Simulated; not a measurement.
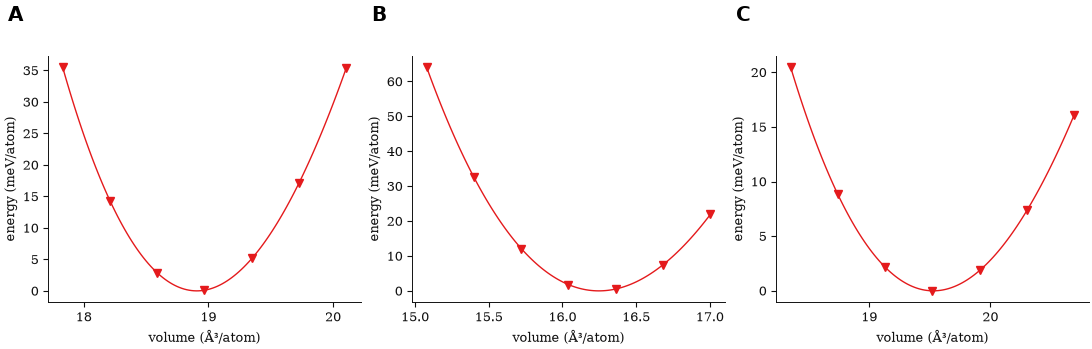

Each panel shows the energy against volume for one of these solids: Si, P6/mmm (No. 191); Ta₂Si, I4/mcm (No. 140); ZrPt, Pm-3m (No. 221).

Computed with an electronic-structure code: plane-wave DFT, no spin polarisation; energies at scaled volumes of the given cell, shape and fractions fixed, counted from the fit's minimum, third-order Birch-Murnaghan fit. Level: PBE.

> Match the panels to the solids.

A is ZrPt (energy from 0.11 meV/atom to 35.49 meV/atom, V0 18.91 Å³/atom, B0 167 GPa); B is Ta₂Si (energy from 0.54 meV/atom to 64.06 meV/atom, V0 16.25 Å³/atom, B0 215 GPa); C is Si (energy from −0.01 meV/atom to 20.46 meV/atom, V0 19.53 Å³/atom, B0 82.6 GPa).

For Si, limits of the calculation: the atomic fractions, and in a volume scan the shape, are frozen while scaling, which makes layered, chain and framework solids too stiff.

For Ta₂Si, limits of the calculation: the atomic fractions, and in a volume scan the shape, are frozen while scaling, which makes layered, chain and framework solids too stiff.

For ZrPt, limits of the calculation: spin-orbit coupling left out, heavy elements.

Wall-clock times: PBE single point (7 runs, 2 atoms), 1.7 to 2.5 s each on 2 threads; PBE equation of state (3 runs, 2 to 6 atoms), 7 to 33 s each on 1 to 2 threads. They ran on various AMD EPYC, Arm Neoverse and Intel Xeon processors. This isn't a like-for-like benchmark. The hosts were shared with other jobs. The program was a development build.
